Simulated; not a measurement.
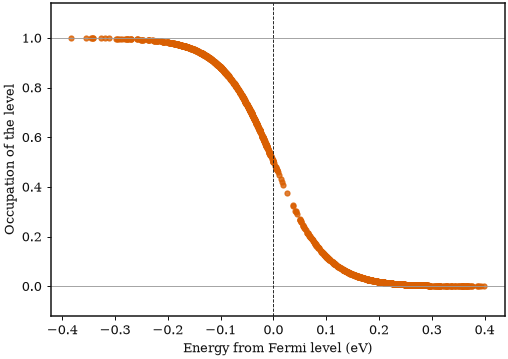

Occupations of the one-electron levels of the k mesh against their energy, from a run on EuS, space group Fm-3m (No. 225), 4 atoms in the cell, with the program.

Which smearing scheme was used (Fermi-Dirac, Gaussian, Methfessel-Paxton or cold), and about what width?

Fermi-Dirac smearing with a width of 0.05 eV. The occupations stay between 0 and 1 and have long exponential tails; the slope at the Fermi level is 1/(4 × width).

Time and hardware: the run behind this (4 atoms in its input) took 2 min of wall time on one thread of Intel Xeon 6975P-C (Granite Rapids). The host was shared, and the program was a development build.
